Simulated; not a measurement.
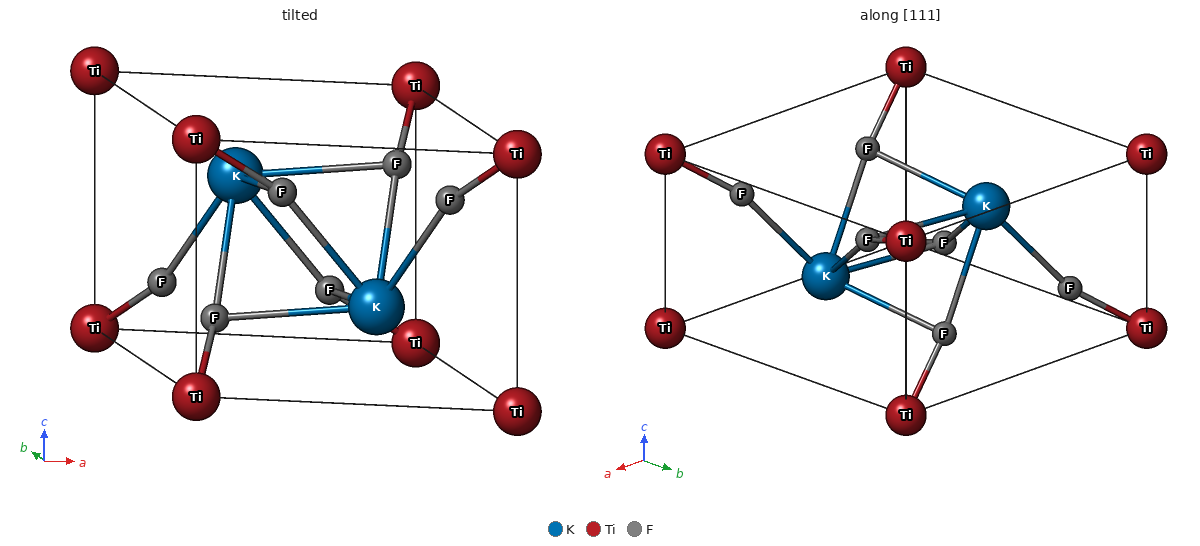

The crystal in a ball-and-stick representation, seen slightly off an axis and along [111]. The frame is the conventional unit cell; atoms at its boundary are shown with their periodic copies. Cell: a = 5.594 Å, b = 5.594 Å, c = 4.495 Å, α = 90.00°, β = 90.00°, γ = 120.00°.

What can be read from this drawing?

- The formula is K2TiF6.
- The structure has P-3m1 (No. 164) symmetry and a primitive hexagonal lattice.
- In the cell are 2 K, 1 Ti, 6 F, which makes 1 formula unit.
- Each K is bonded to twelve F in a distorted anticuboctahedral arrangement at about 2.7 to 2.9 Å. Each Ti atom is coordinated by six F in an octahedral arrangement at about 1.9 Å. Each F atom is coordinated by four K and one Ti in a distorted square pyramidal arrangement (about 2.7 to 2.9 Å to K, 1.9 Å to Ti).
- With all bonds counted the structure is a three-dimensional framework. Leaving out the bonds to K, what remains is separate TiF6 groups.

Its origin is a structure based on an entry of the Crystallography Open Database. It was relaxed at fixed volume with the program, DFT LDA, scalar-relativistic, plane waves, PAW.

Timing: a run of the LDA fixed-volume relaxation behind this (9 atoms in its input) took 15 s (wall time) on 2 threads of Intel Xeon 6975P-C (Granite Rapids), with a peak memory of 0.54 GiB. Command: `dft run input.yaml --threads 2 --pin off --max-ram 5120MiB --backend cpu --events-out ev --progress --plain --runs-dir out`. The host was shared, and the program was a development build.
